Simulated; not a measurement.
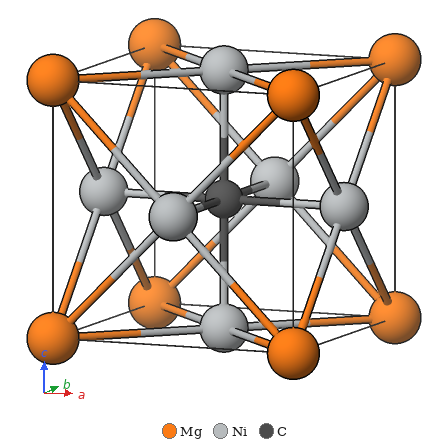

System: MgNi₃C, space group Pm-3m (No. 221). The picture shows the conventional cell.

Starting cell:
```xyz
5
Lattice="3.7722 0.0000 0.0000 0.0000 3.7722 0.0000 0.0000 0.0000 3.7722" Properties=species:S:1:pos:R:3 pbc="T T T"
Mg    0.0000    0.0000    0.0000
Ni    0.0000    1.8861    1.8861
Ni    1.8861    0.0000    1.8861
Ni    1.8861    1.8861    0.0000
C     1.8861    1.8861    1.8861
```

Method: plane-wave density functional theory, PAW datasets, Gaussian smearing 0.15 eV: harmonic lattice thermodynamics at fixed volume from displacements in the supercell given; kB is Boltzmann's constant. Level: PBEsol, collinear spin. The state reached is without moments.

- PAW set: soft_2
- wave cutoff: 420 eV
- symmetry use: detected
- k mesh of unit cell: 10×10×10
- supercell: (2, 2, 2)

What does the calculation give for the phonon free energy, phonon entropy and phonon heat capacity against temperature? The temperature takes the values 100, 200, 300, 400, 500, 600, 700, 800, 900, 1000 K.

The phonon free energy falls from 47 meV/atom at temperature 100 K to −314 meV/atom at 1000 K. The phonon entropy rises from 1.115 kB/atom at temperature 100 K to 6.705 kB/atom at 1000 K. The phonon heat capacity rises from 1.458 kB/atom at temperature 100 K to 2.943 kB/atom at 1000 K. The zero point phonon energy is 50.3 meV/atom.

```csv
temperature (K),phonon free energy (meV/atom),phonon entropy (kB/atom),phonon heat capacity (kB/atom)
100,47,1.115,1.458
200,31,2.386,2.186
300,6,3.343,2.521
400,-26,4.095,2.695
500,-64,4.708,2.792
600,-107,5.222,2.850
700,-154,5.664,2.887
800,-204,6.052,2.912
900,-258,6.396,2.930
1000,-314,6.705,2.943
```

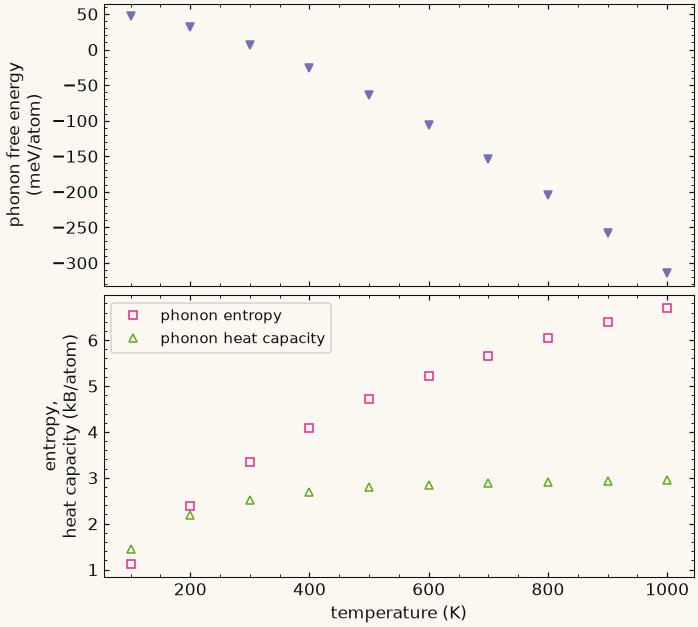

Limits of the calculation: a metal or a gap under 0.1 eV, low and unstable modes depend on mesh and smearing.

The PBEsol phonon run behind this took 6.1 min (wall time) on 4 threads of AMD EPYC 9R45 (Zen 5), with a peak memory of 5.4 GiB. Command: `dft run input.yaml --threads 4 --pin off --max-ram 7168MiB --backend cpu --events-out ev --progress --plain --runs-dir out`. The host was shared, so the time is rough. The program was a development build.
